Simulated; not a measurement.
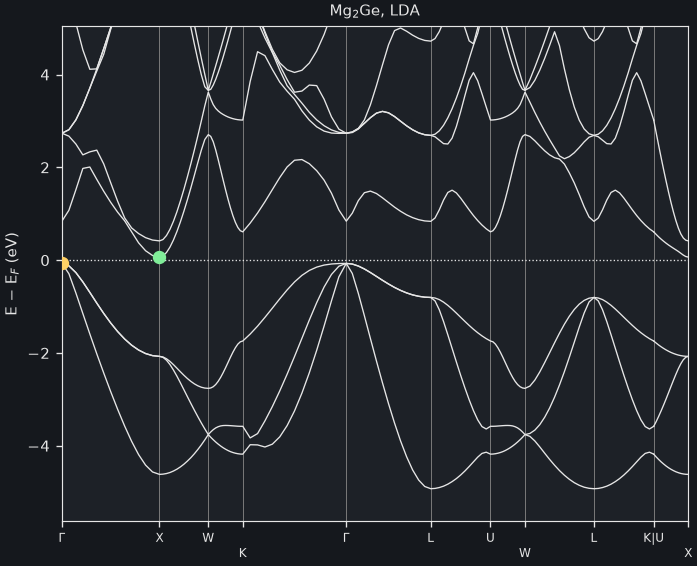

Write a caption that states what the plot shows.

Band structure of antifluorite-type Mg2Ge, space group Fm-3m (No. 225), 3 atoms in the primitive cell (cubic a = 6.378 Å). Method: LDA, built-in PAW, no spin polarisation, no spin-orbit coupling, 7×7×7 k mesh, 420 eV cutoff, Fermi-Dirac smearing of 0.05 eV. Energies are counted from the Fermi level, put mid-gap where there is a gap.

The bands leave a gap. The gap along this path is 0.14 eV and indirect, from the valence-band top at Γ to the conduction-band bottom at X; the smallest direct gap is 0.91 eV, at Γ. Three bands meet at the valence-band top at Γ: it is triply degenerate (spin aside). The top valence band spans 2.7 eV and the lowest conduction band 2.6 eV. The direct gaps are 0.91 eV at Γ, 2.14 eV at X and 1.64 eV at L.

Spin-orbit coupling is left out, which matters for Ge. The PAW data sets were made with another functional. LDA, GGA and most meta-GGA functionals understate gaps.

Cost: a run of the LDA band structure behind this (3 atoms in its input) needed 4.4 s of wall time on one thread of Intel Xeon at 2.3 GHz, with a peak memory of 0.38 GiB. The host was shared with other jobs. The program was a development build.
